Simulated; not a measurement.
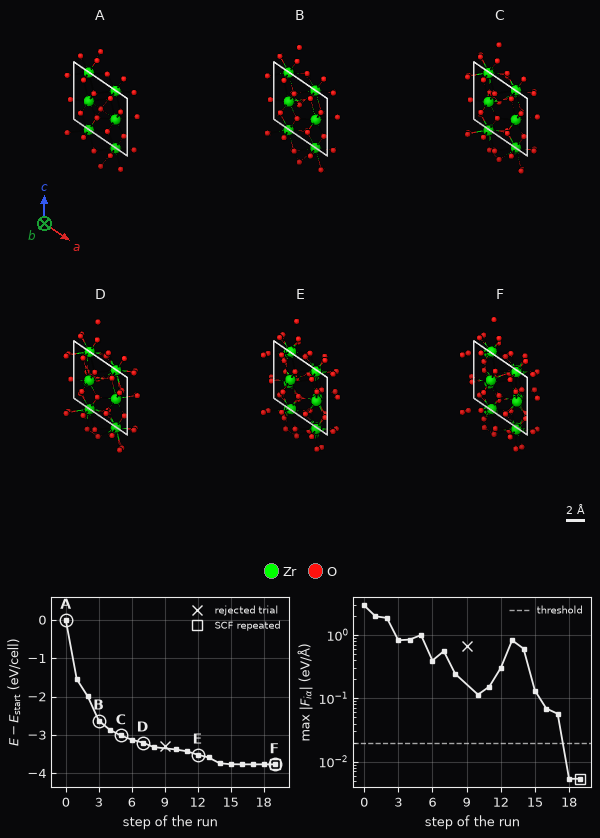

Frames of a relaxation of a defect cell of composition Zr$_{8}$O$_{17}$, marked on the history of the run. A ball-and-stick model of the cell of the calculation (origin shifted), seen along the b axis.

Case: O interstitial, charge +0, atoms relaxed.

These are results of DFT PBE, scalar-relativistic, plane waves, PAW, not measurements.

The input:
```yaml
crystal:
  lattice:
    - [0.0, -7.2420009861, 0.0]
    - [-7.2420009861, 0.0, 0.0]
    - [3.6210004931, 3.6210004931, -5.2824378565]
  atoms:
    - { symbol: Zr, position: [1.0, 0.5, 1.0] }
    - { symbol: Zr, position: [0.5, 0.5, 1.0] }
    - { symbol: Zr, position: [1.0, 1.0, 1.0] }
    - { symbol: Zr, position: [0.5, 1.0, 1.0] }
    - { symbol: Zr, position: [0.0, 0.0, 0.5] }
    - { symbol: Zr, position: [0.5, 0.0, 0.5] }
    - { symbol: Zr, position: [0.0, 0.5, 0.5] }
    - { symbol: Zr, position: [0.5, 0.5, 0.5] }
    - { symbol: O, position: [0.0964053074, 0.8464053074, 0.6928106148] }
    - { symbol: O, position: [0.5964053074, 0.8464053074, 0.6928106148] }
    - { symbol: O, position: [0.0964053074, 0.3464053074, 0.6928106148] }
    - { symbol: O, position: [0.5964053074, 0.3464053074, 0.6928106148] }
    - { symbol: O, position: [0.8464053074, 0.0964053074, 0.1928106148] }
    - { symbol: O, position: [0.3464053074, 0.0964053074, 0.1928106148] }
    - { symbol: O, position: [0.8464053074, 0.5964053074, 0.1928106148] }
    - { symbol: O, position: [0.3464053074, 0.5964053074, 0.1928106148] }
    - { symbol: O, position: [0.6535946926, 0.9035946926, 0.3071893852] }
    - { symbol: O, position: [0.1535946926, 0.9035946926, 0.3071893852] }
    - { symbol: O, position: [0.6535946926, 0.4035946926, 0.3071893852] }
    - { symbol: O, position: [0.1535946926, 0.4035946926, 0.3071893852] }
    - { symbol: O, position: [0.4035946926, 0.1535946926, 0.8071893852] }
    - { symbol: O, position: [0.9035946926, 0.1535946926, 0.8071893852] }
    - { symbol: O, position: [0.4035946926, 0.6535946926, 0.8071893852] }
    - { symbol: O, position: [0.9035946926, 0.6535946926, 0.8071893852] }
    - { symbol: O, position: [0.7222990479, 0.7391203402, 0.5067369097] }
basis:
  ecutwfc: 420
  xc_grid: 2
kpoints:
  mp_grid: { grid: [2, 2, 2], shift: [0.0, 0.0, 0.0] }
hamiltonian:
  xc: pbe
scf:
  occupations: { method: gaussian, width: 0.02 }
output:
  forces: true
  stress: false
  eigenvalues: true
relax:
  adjacent_minimum: "off"
  f_tol: 0.02
  max_steps: 60
```

Launched with:
```bash
dft run input.yaml --threads 4 --pin off --max-ram 8192MiB --backend cpu --events-out ev --progress --plain --runs-dir out
```

Question: What happens along the run?

Answer: Over 17 accepted moves (19 points after the start) the energy falls by 3.770 eV per cell of the calculation. The largest force component goes from 2.9 to 0.0053 eV/Å. The line search rejected the trial step at point 9 of the run, counted from 0. 1 step only repeated the SCF at the same geometry. The atom that moves furthest is O25 (1.43 Å along [−2 1 2]). By element the largest moves are O 1.43 Å, Zr 0.46 Å. The cell stays as it was. Some distances before and after: Zr7–O25 2.657 → 4.118 Å, Zr3–O10 2.431 → 3.698 Å, Zr6–O21 2.431 → 3.519 Å, Zr8–O16 2.431 → 3.463 Å. Near contacts open: Zr1–O18 (2.43 → 3.38 Å), Zr2–O11 (2.43 → 3.31 Å), Zr2–O25 (2.69 → 3.59 Å), Zr3–O10 (2.43 → 3.70 Å). Bond angles that change, for instance: Zr6–O25–Zr8 97.5° → 142.1°, Zr4–O10–Zr6 109.1° → 140.3°, Zr2–O21–Zr5 109.1° → 131.2°. From step 0 to 3: O25 moves most (0.48 Å), energy −2.628 eV per cell of the calculation. From step 3 to 5: O10 moves most (0.40 Å), energy −0.387 eV per cell of the calculation. From step 5 to 7: O atoms move most (0.27 Å), energy −0.187 eV per cell of the calculation. From step 7 to 12: O24 moves most (0.51 Å), energy −0.314 eV per cell of the calculation. From step 12 to 19: O atoms move most (0.38 Å), energy −0.253 eV per cell of the calculation.

```tsv
step	E − E(0), meV/atom	largest force component, eV/Å	note
0	0.00	2.9385	
1	-61.96	1.9784	
2	-79.87	1.8636	
3	-105.12	0.8275	
4	-114.72	0.8468	
5	-120.58	0.9995	
6	-125.04	0.3960	
7	-128.07	0.5562	
8	-132.79	0.2437	
9	-131.84	0.6762	rejected
10	-135.26	0.1144	
11	-137.11	0.1534	
12	-140.65	0.3013	
13	-143.62	0.8260	
14	-149.61	0.6107	
15	-150.64	0.1328	
16	-150.76	0.0690	
17	-150.78	0.0571	
18	-150.78	0.0054	
19	-150.78	0.0053	same geometry, SCF repeated
```

Limits of the set-up: the periodic images lie only 7.2 Å apart, so the values are limited by the cell's size.

A run of the PBE relaxation behind this (25 atoms in its input) took 1.8 min on 4 threads of Arm Neoverse V1, with a peak memory of 1.1 GiB. The host was shared, and the program was a development build.
